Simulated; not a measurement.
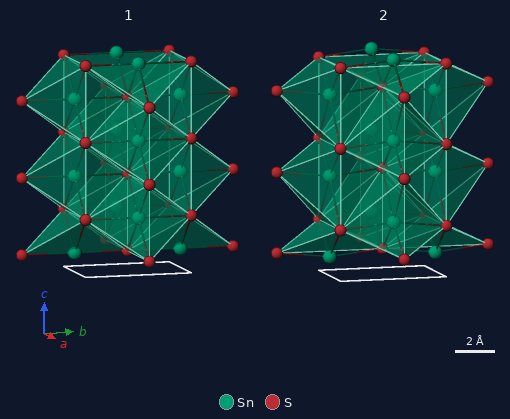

Two geometries of a slab of composition SnS (cut from the Fm-3m phase), drawn at one scale. One is the start of a relaxation, the other its converged end. A polyhedral model of the cell of the calculation, outlined in the plane, without the vacuum, seen slightly off an axis.

Computed with an electronic-structure code, DFT PBEsol, scalar-relativistic, plane waves, PAW. Settings: plane-wave cutoff 420 eV; k-point mesh 7 × 5 × 1; occupations gaussian; smearing width 0.05 eV; no spin polarisation; dipole correction; atoms relaxed in a fixed cell; force threshold 0.02 eV/Å; at most 60 steps.

> Which one is relaxed?

Structure 2 is the relaxed one. Case: (1 1 0) slab, atoms relaxed. The slab is the (1 1 0) face of SnS. The largest moves relative to the layer's centre, 0.54 Å, are those of S atoms. By element the largest moves are S 0.54 Å, Sn 0.23 Å. The cell stays as it was. Among the contacts that change: S–Sn 2.870 → 3.279 Å, S–Sn 2.870 → 2.641 Å, S–Sn 2.870 → 2.663 Å, S–Sn 2.870 → 2.887 Å. Among the angles between lasting bonds that change: Sn–S–Sn 180.0° → 167.5°, S–Sn–S 180.0° → 167.5°, S–Sn–S 180.0° → 167.5°. After 5 accepted moves (6 points after the start) the energy has fallen by 0.833 eV per cell of the calculation. The largest force component goes from 1 to 0.014 eV/Å. 1 step only repeated the SCF at the same geometry.

Timing: the PBEsol relaxation behind this (12 atoms in its input) took 9.4 min of wall time on one thread of Arm Neoverse V1, with a peak memory of 0.83 GiB. Command: `dft run input.yaml --threads 1 --pin off --max-ram 2560MiB --backend cpu --events-out ev --progress --plain --runs-dir out`. The host was shared with other jobs. The program was a development build.
